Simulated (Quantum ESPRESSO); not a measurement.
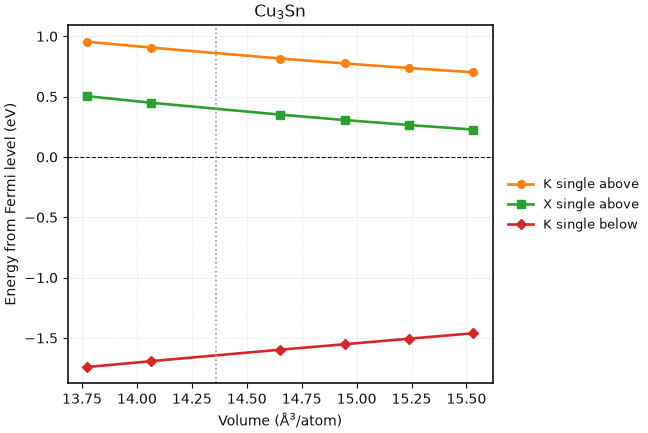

Levels at named k points against volume, from the Fermi level of each run. Each is named by its point, its degeneracy (spin aside) and its side of the Fermi level at the middle volume, where it is the nearest level on that side. One run is left out (dotted line).

System: Cu3Sn, space group Fm-3m (No. 225), 4 atoms in the primitive cell. The cell is scaled at fixed shape and fractional positions; at the middle volume, cubic a = 6.166 Å. Computed with Quantum ESPRESSO: PBE, SSSP 1.3 efficiency PBE, no spin polarisation, no spin-orbit coupling, 8×8×8 k mesh, 816 eV cutoff, Fermi-Dirac smearing of 0.05 eV.

| volume | K single above (eV) | X single above (eV) | K single below (eV) |
| --- | --- | --- | --- |
| 13.77 Å³/atom | 0.95 | 0.50 | −1.74 |
| 14.07 Å³/atom | 0.91 | 0.45 | −1.69 |
| 14.65 Å³/atom | 0.82 | 0.35 | −1.60 |
| 14.95 Å³/atom | 0.78 | 0.31 | −1.55 |
| 15.24 Å³/atom | 0.74 | 0.27 | −1.51 |
| 15.53 Å³/atom | 0.70 | 0.23 | −1.46 |

Q: Estimate the levels at 14.36 Å³/atom.

A: Fits against the logarithm of the volume give +0.86 eV for K single above, +0.40 eV for X single above and −1.64 eV for K single below. The run gives +0.86, +0.40 and −1.64 eV; the largest miss is under 0.01 eV.

Q: Does any of these levels cross the Fermi level?

A: No: each stays on its side over the whole range; the nearest approach is 0.23 eV.

Spin-orbit coupling is left out, which matters for Sn. The cell comes from a database of computed structures, and whether it is the stable form of this composition wasn't checked. The Fermi level is that of this mesh and smearing. The pressure runs from 8 to −5 GPa along the series.

Time and hardware: 7 timed runs behind this (PBE single point; inputs of 4 atoms) took 81 s to 1.9 min of wall time each (median 1.7 min), on one thread of Arm Neoverse V1. Launch command: `OMP_NUM_THREADS=1 pw.x -in pw.in > pw.out`. The hosts were shared with other jobs, which can slow a run. Quantum ESPRESSO was version 7.5.
